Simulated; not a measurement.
System: hexagonal-diamond (lonsdaleite-type) Si, space group P6_3/mmc (No. 194), 4 atoms in the cell.

```cif
data_structure
_symmetry_space_group_name_H-M 'P 1'
_symmetry_Int_Tables_number 1
_cell_length_a 3.8313
_cell_length_b 3.8313
_cell_length_c 6.3326
_cell_angle_alpha 90.000
_cell_angle_beta 90.000
_cell_angle_gamma 120.000
_cell_volume 80.50
loop_
_atom_site_label
_atom_site_type_symbol
_atom_site_fract_x
_atom_site_fract_y
_atom_site_fract_z
_atom_site_occupancy
Si1 Si 0.66667 0.33333 0.93699 1
Si2 Si 0.33333 0.66667 0.43699 1
Si3 Si 0.66667 0.33333 0.56301 1
Si4 Si 0.33333 0.66667 0.06301 1
```

r2SCAN, built-in PAW, no spin polarisation, no spin-orbit coupling, 8×8×4 k mesh, 500 eV cutoff.

Predict the main features of the band structure. The path is Γ–M–K–Γ–A–L–H–A|L–M|K–H.

The bands leave a gap. The gap along this path is 0.60 eV and indirect, from the valence-band top at Γ to the conduction-band bottom at M; the smallest direct gap is 1.35 eV, at Γ. Two bands meet at the valence-band top at Γ: it is doubly degenerate (spin aside). The top valence band spans 3.6 eV and the lowest conduction band 2.4 eV. The direct gaps are 3.70 eV at L, 3.95 eV at H and 4.47 eV at K.

The PAW data sets were made with another functional. LDA, GGA and most meta-GGA functionals understate gaps. This isn't the form of Si at room conditions, which is diamond.

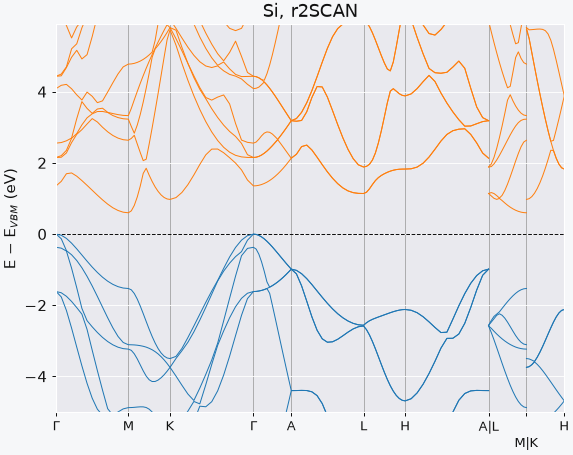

Band structure. Energies are counted from the top of the valence band.

Cost: a run of the r2SCAN band structure behind this (4 atoms in its input) took 13 s of wall time on one thread of Intel Xeon at 2.3 GHz, with a peak memory of 0.57 GiB. Launch command: `dft run input.yaml --threads 1 --pin off --max-ram 3584MiB --backend cpu --events-out ev --progress --plain --runs-dir out`. The host was shared with other jobs. The program was a development build.
